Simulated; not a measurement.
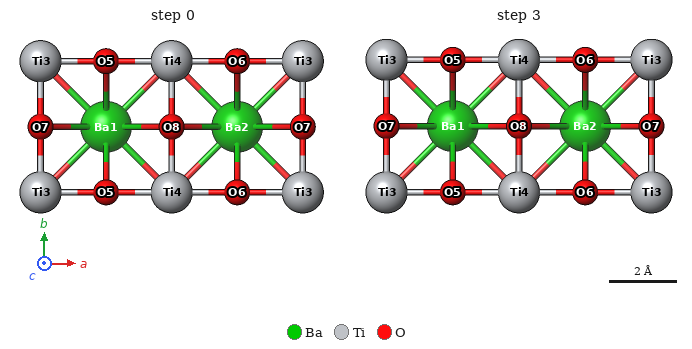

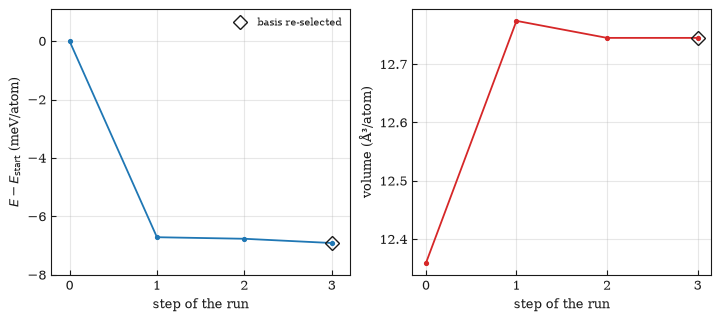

First and last geometry of a relaxation of crystalline BaTiO₃ (set up in Pm-3m), with the history of the run. A ball-and-stick model of the cell of the calculation, seen along the c axis.

The start goes back to a measured structure.

These are results of DFT, PAW plane waves, r2SCAN, not measurements.

The input:
```yaml
crystal:
  lattice:
    - [7.9069839, 0.0, 0.0]
    - [0.0, 3.95349195, 0.0]
    - [0.0, 0.0, 3.95349195]
  atoms:
    - { symbol: Ba, position: [0.25, 0.5, 0.5] }
    - { symbol: Ba, position: [0.75, 0.5, 0.5] }
    - { symbol: Ti, position: [0.0, 0.0, 0.0] }
    - { symbol: Ti, position: [0.5, 0.0, 0.0] }
    - { symbol: O, position: [0.25, 0.0, 0.0] }
    - { symbol: O, position: [0.75, 0.0, 0.0] }
    - { symbol: O, position: [0.0, 0.5, 0.0] }
    - { symbol: O, position: [0.5, 0.5, 0.0] }
    - { symbol: O, position: [0.0, 0.0, 0.5] }
    - { symbol: O, position: [0.5, 0.0, 0.5] }
  symmetry: { tolerance: 0.0003 }
kpoints:
  mp_grid: { grid: [4, 6, 6], shift: [0, 0, 0] }
magnetization:
  spin_polarized: false
scf:
  occupations: { method: methfessel_paxton, width: 0.0141 }
  lower_state_search: "off"
hamiltonian:
  pseudopotentials: { kind: paw }
  xc: r2scan
basis:
  ecutwfc: 500
  fft_grid_basis: typed
relax:
  max_steps: 40
  cell: { p_target: 0.0 }
  f_tol: 0.03
output:
  forces: true
  stress: true
  eigenvalues: true
  bader: true
  populations: true
  elf: true
  write_potential: true
  volumetric_format: npy
  dos:
    e_range: [-12, 8]
    de: 0.05
    projected: { site_lists: { Ba: [Ba], O: [O], Ti: [Ti] } }
checkpoint:
  read: saved_state
```

Launched with:
```bash
dft run input.yaml --threads 2 --pin off --max-ram 2560MiB --backend cpu --events-out ev --progress --plain --runs-dir out
```

### Read the history and describe the run.

It converged. Over 2 accepted moves (3 points after the start) the energy falls by 6.9 meV per atom. All forces vanish by symmetry, so only the cell relaxes. The pressure goes from 5.93 to −0.03 GPa. The SCF was repeated once at an unchanged geometry on a basis and grid sized afresh for the cell, which shifted the energy by 0.1 meV per atom at most. No atom moves by more than 0.005 Å relative to the cell. The volume changes by +3.1 %, with a 7.907 → 7.988 Å (+1.0 %), b = c 3.953 → 3.994 Å (+1.0 %). Some distances before and after: Ba1–Ti3 3.424 → 3.459 Å, Ba1–O10 2.796 → 2.824 Å, Ti3–O5 1.977 → 1.997 Å. The space group stays Pm-3m (No. 221).

Timing: the run behind this (10 atoms in its input) took 2.7 min on 2 threads of Arm Neoverse N1, with a peak memory of 0.75 GiB. The host was shared with other jobs. The program was a development build.
